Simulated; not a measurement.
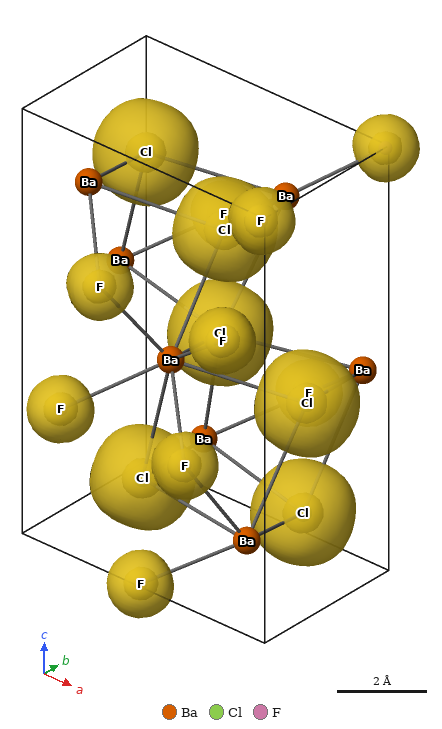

BaClF. Isosurface of the electron localisation function at 0.75 (yellow), seen slightly off an axis. Only the valence region is drawn (cores and ρ < 0.01 e/Å³ removed). Sticks mark near contacts.

Space group P1; not relaxed (largest force 0.8 eV/Å).

Level of theory: DFT PBE, scalar-relativistic, plane waves, PAW.

Core electrons are frozen (PAW), and the valence fields are smoothed inside the atomic spheres.

Q: Where are the electrons localised?

A: The ELF exceeds this value in six regions wrapped around Cl (the valence shell of each) and six regions wrapped around F (the valence shell of each), counted in one cell of 18 atoms. Any copies at cell faces, edges or corners count once. Along the contacts the grid gives the following. Ba–F (2.51 Å): the ELF is about 0.20 at the midpoint: a largely ionic contact. Ba–Cl (3.08 Å): the ELF is about 0.10 at the midpoint; a largely ionic contact.

The PBE single point behind this (18 atoms in its input) took 29 s on 4 threads of Intel Xeon 6975P-C (Granite Rapids). The host was shared, so the time is rough. The program was a development build.
